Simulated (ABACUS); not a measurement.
# Geometry relaxation, with input and output: RbBr (part 2 of 2)

The same run, continued: RbBr (2 atoms in the cell); Kohn-Sham DFT of a periodic cell, r2SCAN, SG15 ONCV 1.2 PBE, no spin polarisation (ABACUS 3.10.1); cutoff 938.79 eV, 4×4×4 k-mesh, fermi-dirac of 0.05 eV. The structure derives from an entry of the Crystallography Open Database.

## The program's output, continued
```
----------------------------------------------------------
 E_KohnSham     -76.2430416432       -1037.3397991995
 E_Harris       -76.2431939120       -1037.3418709226
 E_Fermi        0.1610935051         2.1917895800
----------------------------------------------------------

 PW ALGORITHM --------------- ION=   1  ELEC=   8--------------------------------

 Density error is 1.12792520272e-09
                          Error Threshold = 1.41452934484e-10
----------------------------------------------------------
     Energy           Rydberg                 eV
----------------------------------------------------------
 E_KohnSham     -76.2430416474       -1037.3397992557
 E_KS(sigma->0) -76.2430416474       -1037.3397992557
 E_Harris       -76.2430567812       -1037.3400051615
 E_band         -8.6585504396        -117.8056223988
 E_one_elec     -22.2030859122       -302.0884815901
 E_Hartree      15.4541358985        210.2643058860
 E_xc           -12.8751864520       -175.1758985602
 E_Ewald        -56.6189051816       -770.3397249914
 E_entropy(-TS) -0.0000000000        -0.0000000000
 E_descf        0.0000000000         0.0000000000
 E_exx          0.0000000000         0.0000000000
 E_Fermi        0.1611114429         2.1920336360
----------------------------------------------------------

 charge density convergence is achieved
 final etot is -1037.3397993 eV
 EFERMI = 2.192033636 eV

 STATE ENERGY(eV) AND OCCUPATIONS    NSPIN == 1
[... levels at 2 further k points ...]

------------------------------------------------------------------------------------------
 TOTAL-FORCE (eV/Angstrom)
------------------------------------------------------------------------------------------
                       Rb1         0.0000000000         0.0000000000         0.0000000000
                       Br1         0.0000000000         0.0000000000         0.0000000000
------------------------------------------------------------------------------------------

----------------------------------------------------------------
 TOTAL-STRESS (KBAR)
----------------------------------------------------------------
         4.6920424653        -0.0000000000         0.0000000000
        -0.0000000000         4.6920424653         0.0000000000
        -0.0000000000         0.0000000000         4.6920424653
----------------------------------------------------------------
 TOTAL-PRESSURE: 4.692042 KBAR

 Largest gradient in force is 0.000000 eV/A.
 Threshold is 0.020000 eV/A.

 Largest gradient in stress is 4.692042 kbar.
 Threshold is 1.000000 kbar.

 Relaxation is not converged yet!
DIRECT COORDINATES
    atom                   x                   y                   z     mag                  vx                  vy                  vz
taud_Rb1            0.0000000000        0.0000000000        0.0000000000  0.0000        0.0000000000        0.0000000000        0.0000000000
taud_Br1            0.5000000000        0.5000000000        0.5000000000  0.0000        0.0000000000        0.0000000000        0.0000000000

                          Volume (Bohr^3) = 552.872189
                             Volume (A^3) = 81.927108

 Lattice vectors: (Cartesian coordinate: in unit of a_0)
            +0.000000           +3.447197           +3.447197
            +3.447197           +0.000000           +3.447197
            +3.447197           +3.447197           +0.000000
 Reciprocal vectors: (Cartesian coordinate: in unit of 2 pi/a_0)
            -0.145045           +0.145045           +0.145045
            +0.145045           -0.145045           +0.145045
            +0.145045           +0.145045           -0.145045

 -------------------------------------------
 STEP OF RELAXATION : 2
 -------------------------------------------

[... set-up of the moved cell ...]

 PW ALGORITHM --------------- ION=   2  ELEC=   1--------------------------------
 Notice: Threshold on eigenvalues was too large.
 hsover_error=0.160000 > DRHO=0.000057
 Origin diag ethr = 0.010000
 New diag ethr = 0.000000

 Density error is 0.000017486408
                          Error Threshold = 0.000000358739
----------------------------------------------------------
     Energy           Rydberg                 eV
----------------------------------------------------------
 E_KohnSham     -76.2432152842       -1037.3421617057
 E_Harris       -76.2682712993       -1037.6830662802
 E_Fermi        0.1478030737         2.0109639838
----------------------------------------------------------

[... 2 further cycles ...]
 PW ALGORITHM --------------- ION=   2  ELEC=   4--------------------------------

 Density error is 0.000000002743
                          Error Threshold = 0.000000000762
----------------------------------------------------------
     Energy           Rydberg                 eV
----------------------------------------------------------
 E_KohnSham     -76.2432574431       -1037.3427353068
 E_KS(sigma->0) -76.2432574431       -1037.3427353068
 E_Harris       -76.2431321405       -1037.3410304782
 E_band         -8.8087592189        -119.8493176871
 E_one_elec     -22.7210602622       -309.1358841676
 E_Hartree      15.6334500322        212.7039998368
 E_xc           -12.8684631297       -175.0844230666
 E_Ewald        -56.2871840834       -765.8264279094
 E_entropy(-TS) -0.0000000000        -0.0000000000
 E_descf        0.0000000000         0.0000000000
 E_exx          0.0000000000         0.0000000000
 E_Fermi        0.1489008230         2.0258996297
----------------------------------------------------------

 charge density convergence is achieved
 final etot is -1037.34273530676 eV
 EFERMI = 2.02589962969 eV

 STATE ENERGY(eV) AND OCCUPATIONS    NSPIN == 1
[... levels at 2 further k points ...]

------------------------------------------------------------------------------------------
 TOTAL-FORCE (eV/Angstrom)
------------------------------------------------------------------------------------------
                       Rb1         0.0000000000         0.0000000000         0.0000000000
                       Br1         0.0000000000         0.0000000000         0.0000000000
------------------------------------------------------------------------------------------

----------------------------------------------------------------
 TOTAL-STRESS (KBAR)
----------------------------------------------------------------
         1.9336479753        -0.0000000000        -0.0000000000
         0.0000000000         1.9336479753        -0.0000000000
         0.0000000000        -0.0000000000         1.9336479753
----------------------------------------------------------------
 TOTAL-PRESSURE: 1.933648 KBAR

 Largest gradient in force is 0.000000 eV/A.
 Threshold is 0.020000 eV/A.

 Largest gradient in stress is 1.933648 kbar.
 Threshold is 1.000000 kbar.

 Relaxation is not converged yet!
DIRECT COORDINATES
    atom                   x                   y                   z     mag                  vx                  vy                  vz
taud_Rb1            0.0000000000        0.0000000000        0.0000000000  0.0000        0.0000000000        0.0000000000        0.0000000000
taud_Br1            0.5000000000        0.5000000000        0.5000000000  0.0000        0.0000000000        0.0000000000        0.0000000000

                          Volume (Bohr^3) = 560.691849
                             Volume (A^3) = 83.085861

 Lattice vectors: (Cartesian coordinate: in unit of a_0)
            +0.000000           +3.463373           +3.463373
            +3.463373           +0.000000           +3.463373
            +3.463373           +3.463373           +0.000000
 Reciprocal vectors: (Cartesian coordinate: in unit of 2 pi/a_0)
            -0.144368           +0.144368           +0.144368
            +0.144368           -0.144368           +0.144368
            +0.144368           +0.144368           -0.144368

 -------------------------------------------
 STEP OF RELAXATION : 3
 -------------------------------------------

[... set-up of the moved cell ...]

 PW ALGORITHM --------------- ION=   3  ELEC=   1--------------------------------
 Notice: Threshold on eigenvalues was too large.
 hsover_error=0.160000 > DRHO=0.000077
 Origin diag ethr = 0.010000
 New diag ethr = 0.000000

 Density error is 0.000003167915
                          Error Threshold = 0.000000483226
----------------------------------------------------------
     Energy           Rydberg                 eV
----------------------------------------------------------
 E_KohnSham     -76.2282781813       -1037.1389319954
 E_Harris       -76.2429316287       -1037.3383023747
 E_Fermi        0.1375332281         1.8712355661
----------------------------------------------------------

[... 2 further cycles ...]
 PW ALGORITHM --------------- ION=   3  ELEC=   4--------------------------------

 Density error is 0.000000009760
                          Error Threshold = 0.000000000671
----------------------------------------------------------
     Energy           Rydberg                 eV
----------------------------------------------------------
 E_KohnSham     -76.2433044512       -1037.3433748845
 E_KS(sigma->0) -76.2433044512       -1037.3433748845
 E_Harris       -76.2436408130       -1037.3479513223
 E_band         -8.9264750422        -121.4509236292
 E_one_elec     -23.1323116506       -314.7312463595
 E_Hartree      15.7765096877        214.6504263053
 E_xc           -12.8632131405       -175.0129932989
 E_Ewald        -56.0242893478       -762.2495615313
 E_entropy(-TS) -0.0000000000        -0.0000000000
 E_descf        0.0000000000         0.0000000000
 E_exx          0.0000000000         0.0000000000
 E_Fermi        0.1392837140         1.8950521491
----------------------------------------------------------

 charge density convergence is achieved
 final etot is -1037.34337488445 eV
 EFERMI = 1.89505214910 eV

 STATE ENERGY(eV) AND OCCUPATIONS    NSPIN == 1
 1/2 kpoint (Cartesian) = 0.00000 0.00000 0.00000 (5209 pws)
       1     -24.854983       0.031250
       2     -12.110004       0.031250
       3      -8.132062       0.031250
       4      -8.132062       0.031250
       5      -8.132062       0.031250
       6       0.612615       0.031250
       7       0.612615       0.031250
       8       0.612615       0.031250
       9       5.373495       0.000000
      10       8.462919       0.000000
      11       8.462919       0.000000
      12       8.462919       0.000000

 2/2 kpoint (Cartesian) = 0.03609 0.03609 0.03609 (5264 pws)
       1     -24.851085       0.250000
       2     -12.125403       0.250000
       3      -8.135201       0.250000
       4      -8.135201       0.250000
       5      -8.112844       0.250000
       6       0.088105       0.250000
       7       0.444981       0.250000
       8       0.444981       0.250000
       9       6.614812       0.000000
      10       8.228785       0.000000
      11       9.195962       0.000000
      12       9.195962       0.000000

------------------------------------------------------------------------------------------
 TOTAL-FORCE (eV/Angstrom)
------------------------------------------------------------------------------------------
                       Rb1         0.0000000000         0.0000000000         0.0000000000
                       Br1         0.0000000000         0.0000000000         0.0000000000
------------------------------------------------------------------------------------------

----------------------------------------------------------------
 TOTAL-STRESS (KBAR)
----------------------------------------------------------------
        -0.1551644758        -0.0000000000        -0.0000000000
        -0.0000000000        -0.1551644758        -0.0000000000
         0.0000000000        -0.0000000000        -0.1551644758
----------------------------------------------------------------
 TOTAL-PRESSURE: -0.155164 KBAR

 Largest gradient in force is 0.000000 eV/A.
 Threshold is 0.020000 eV/A.

 Largest gradient in stress is 0.155164 kbar.
 Threshold is 1.000000 kbar.

 Relaxation is converged!

 --------------------------------------------
 !FINAL_ETOT_IS -1037.3433748844520323 eV
 --------------------------------------------
```

## Trajectory as extended XYZ (Å, eV, eV/Å), 3 frames, from step=0 to step=2
```
2
Lattice="0.0000 3.4270 3.4270 3.4270 0.0000 3.4270 3.4270 3.4270 0.0000" Properties=species:S:1:pos:R:3:forces:R:3 step=0 energy=-1037.33980 pressure_GPa=0.47
Rb    0.0000    0.0000    0.0000    0.0000   0.0000   0.0000
Br    3.4270    3.4270    3.4270    0.0000   0.0000   0.0000
2
Lattice="0.0000 3.4472 3.4472 3.4472 0.0000 3.4472 3.4472 3.4472 0.0000" Properties=species:S:1:pos:R:3:forces:R:3 step=1 energy=-1037.34274 pressure_GPa=0.19
Rb    0.0000    0.0000    0.0000    0.0000   0.0000   0.0000
Br    3.4472    3.4472    3.4472    0.0000   0.0000   0.0000
2
Lattice="0.0000 3.4634 3.4634 3.4634 0.0000 3.4634 3.4634 3.4634 0.0000" Properties=species:S:1:pos:R:3:forces:R:3 step=2 energy=-1037.34337 pressure_GPa=-0.02
Rb    0.0000    0.0000    0.0000    0.0000   0.0000   0.0000
Br    3.4634    3.4634    3.4634    0.0000   0.0000   0.0000
```

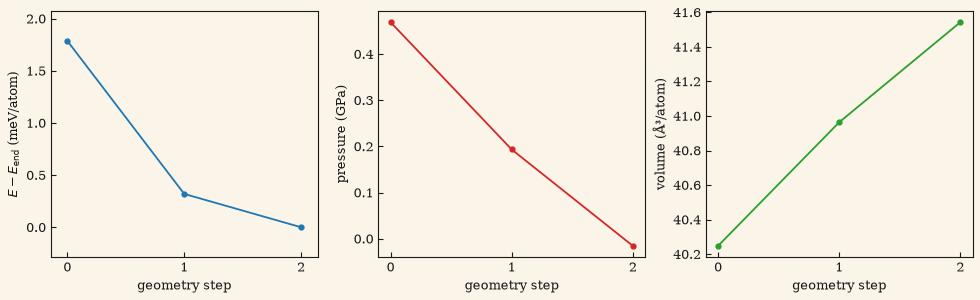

Figure 1. Progress of the relaxation, step by step (steps are counted from 0).

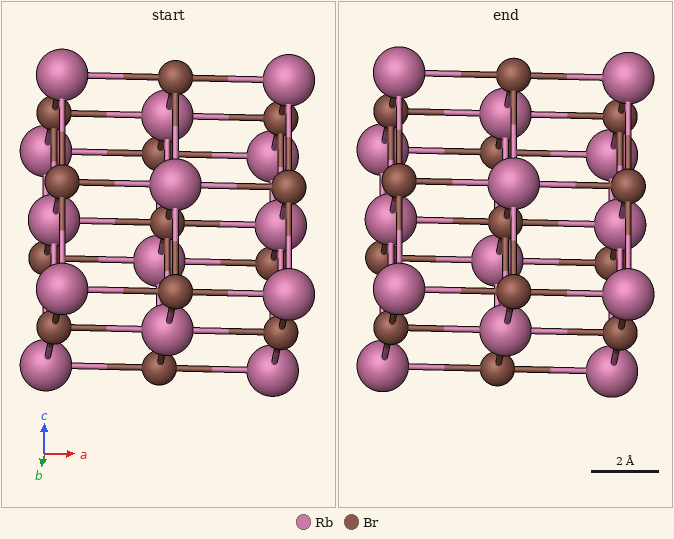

Figure 2. Before (left) and after (right) the relaxation, at one scale (ball-and-stick view of the cell 4 times as large as that of the calculation, set on its symmetry axes, seen at an oblique angle). The energy falls by 1.8 meV per atom in 2 geometry steps. All forces vanish by symmetry, so only the cell relaxes. The pressure goes from 0.47 to −0.02 GPa. No atom moves by more than 0.005 Å relative to the cell. Cell: a = b = c 6.854 → 6.927 Å (+1.1 %). Volume +3.2 %. Among the contacts that change: Rb1–Br2 3.427 → 3.463 Å. The space group stays Fm-3m (No. 225). (Atoms are counted from 1 in the order of the input.)

The run was set up as follows.

## Input file
```
INPUT_PARAMETERS
suffix              RbBr
calculation         cell-relax
basis_type          pw
pseudo_dir          ./
symmetry            1
dft_functional      MGGA_X_R2SCAN+MGGA_C_R2SCAN
ecutwfc             69
pseudo_rcut         10
nspin               1
nbands              12
ks_solver           dav
smearing_method     fd
smearing_sigma      0.00367493
scf_thr             1e-08
scf_nmax            100
mixing_type         broyden
mixing_beta         0.7
cal_force           1
cal_stress          1
mixing_tau          1
relax_nmax          60
force_thr_ev        0.02
relax_method        cg
out_stru            1
stress_thr          1
kpar                4
```

## File STRU
```
ATOMIC_SPECIES
Rb 85.4678 Rb_ONCV_PBE-1.2.upf
Br 79.9040 Br_ONCV_PBE-1.2.upf

LATTICE_CONSTANT
1.8897261246

LATTICE_VECTORS
0.0000000000 3.4270000000 3.4270000000
3.4270000000 0.0000000000 3.4270000000
3.4270000000 3.4270000000 0.0000000000

ATOMIC_POSITIONS
Direct

Rb
0.0
1
0.0000000000 0.0000000000 0.0000000000 1 1 1

Br
0.0
1
0.5000000000 0.5000000000 0.5000000000 1 1 1
```

## File KPT
```
K_POINTS
0
Gamma
4 4 4 0 0 0
```

Launched with:
```bash
OMP_NUM_THREADS=1 mpirun -np 4 abacus > log
```

## Results in brief

```json
{"quantity": "outcome", "value": "converged"}
{"quantity": "space group (tolerance 0.01 Å)", "value": "Fm-3m (225)"}
{"quantity": "electrons treated", "value": "16"}
{"quantity": "free energy", "value": "−1037.3434 eV"}
{"quantity": "Fermi energy", "value": "1.895 eV"}
{"quantity": "gap on the k-point mesh", "value": "4.76 eV"}
{"quantity": "pressure", "value": "−0.02 GPa"}
{"quantity": "final volume", "value": "83.09 Å³"}
{"quantity": "largest force (length of the vector) at the end", "value": "under 0.001 eV/Å"}
{"quantity": "final cell", "value": "a = 4.898 Å, b = 4.898 Å, c = 4.898 Å, α = 60.00°, β = 60.00°, γ = 60.00°"}
{"quantity": "hardware", "value": "4 threads of Intel Xeon (Granite Rapids), 16 GiB of memory available, shared host"}
```
